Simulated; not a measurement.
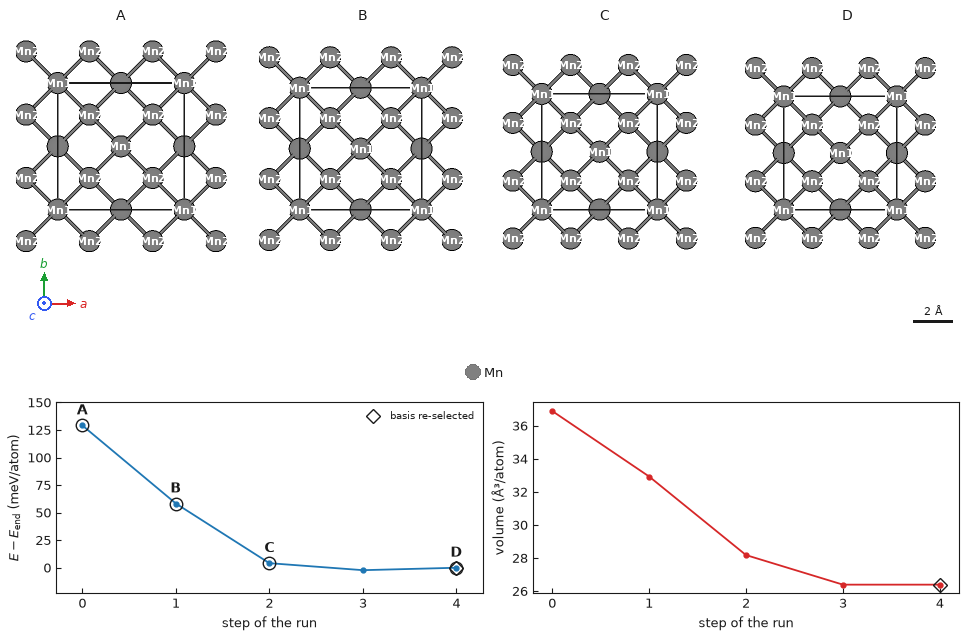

Frames of a relaxation of crystalline Mn (a generated structure, set up in Fd-3m), marked on the history of the run. The picture is a ball-and-stick view of the conventional cell (4 times the calculation's cell), seen along the c axis. Lengths and directions refer to the drawn axes.

Case: Sn → Mn on all its sites, cell and atoms relaxed.

These are results of DFT PBE, scalar-relativistic, plane waves, PAW, not measurements. (plane-wave cutoff 420 eV; k-point mesh 12 × 12 × 12; occupations gaussian; smearing width 0.1 eV; collinear spin; cell and atoms relaxed; force threshold 0.01 eV/Å; at most 60 steps)

### What happens along the run?

After 3 accepted moves (4 points after the start) the energy has fallen by 129 meV per atom. All forces vanish by symmetry, so only the cell relaxes. The pressure goes from −3.06 to −0.03 GPa. The SCF was repeated once at an unchanged geometry on a basis and grid sized afresh for the cell, which shifted the energy by 2.2 meV per atom at most. No atom moves by more than 0.005 Å relative to the cell. Cell: a = b = c 6.658 → 5.955 Å (−10.6 %). Volume −28.5 %. Some distances before and after: Mn1–Mn2 2.883 → 2.578 Å. The space group stays Fd-3m (No. 227). The run may lie on a higher electronic state than the lowest, so the end point isn't shown to be the ground-state structure. Energy changes below include the shifts from bases selected anew. From step 0 to 1: volume −10.7 %, energy −70.9 meV per atom. From step 1 to 2: volume −14.4 %, energy −54.2 meV per atom. From step 2 to 4: volume −6.3 %, energy −4.1 meV per atom.

| step | E − E(0), meV/atom | pressure, GPa | volume, Å³/atom | note |
| --- | --- | --- | --- | --- |
| 0 | 0.00 | -3.06 | 36.896 |  |
| 1 | -70.86 | -2.53 | 32.933 |  |
| 2 | -125.01 | -0.95 | 28.180 |  |
| 3 | -131.36 | -0.02 | 26.391 |  |
| 4 | -129.16 | -0.03 | 26.391 | same geometry, new basis |

The PBE cell relaxation behind this (2 atoms in its input) needed 54 s of wall time on one thread of AMD EPYC 7R43 (Zen 3), with a peak memory of 0.53 GiB. Launch command: `dft run input.yaml --threads 1 --pin off --max-ram 2560MiB --backend cpu --events-out ev --progress --plain --runs-dir out`. The host was shared, so the time is rough. The program was a development build.
